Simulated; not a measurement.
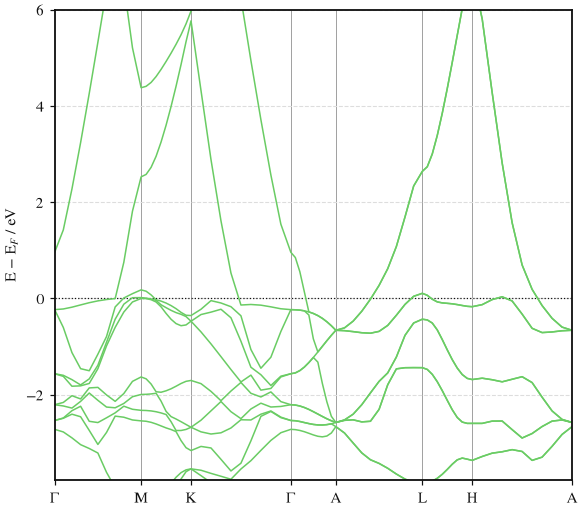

What does this figure show?

Band structure of hcp Pd, space group P6_3/mmc, 2 atoms in the cell (a = 2.784 Å, c = 4.629 Å (hexagonal axes)). PBE, all-electron LAPW, no spin polarisation, no spin-orbit coupling, 11×11×6 k mesh, Fermi-Dirac smearing of 0.05 eV. Energies are counted from the Fermi level. The path runs straight from each named point to the next.

A metal: bands cross the Fermi level along this path. At Γ the nearest levels lie 0.23 eV below and 0.96 eV above the Fermi level.

With so many states at the Fermi level a magnetic or distorted state may lie lower. This isn't the form of Pd at room conditions, which is fcc. Bands are joined in order of energy, so crossings between the computed points show as kinks or gaps.

The PBE band structure behind this (2 atoms in its input) took 31 s of wall time on one thread of Intel Xeon at 2.7 GHz, with a peak memory of 0.4 GiB. The host was shared, and the program was a development build.
